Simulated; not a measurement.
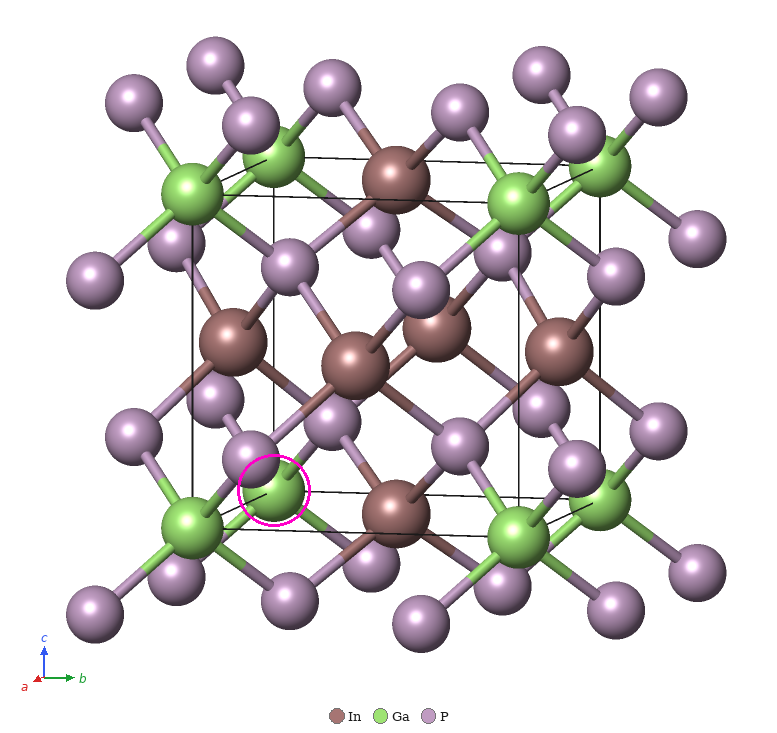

A ball-and-stick rendering, viewed slightly off an axis. The frame is the conventional unit cell; atoms at its boundary are shown with their periodic copies. Bonds that leave the box are completed with the atoms at their other ends.

The composition is In₃GaP₄.

**What does the coordination shell of P look like?**

Three In and one Ga in a distorted tetrahedral arrangement.

**Which atom does the ring mark, and what are its neighbours?**

It is the only gallium atom in the cell, bonded to four P in a tetrahedral arrangement.

**What is the topology of the bonding, in broad terms?**

The bonds build a three-dimensional framework.

Provenance: a structure listed in the Materials Project, with elements exchanged, so it need not be a known form of the compound. Earlier steps of the study may have refined or changed the cell and positions. It went into a calculation with the program.

Time and hardware: the run behind this (8 atoms in its input, 3 SCF iterations) took 61 s on one thread of Arm Neoverse V1, with a peak memory of 0.43 GiB. The host was shared, so the time is rough. The program was a development build.
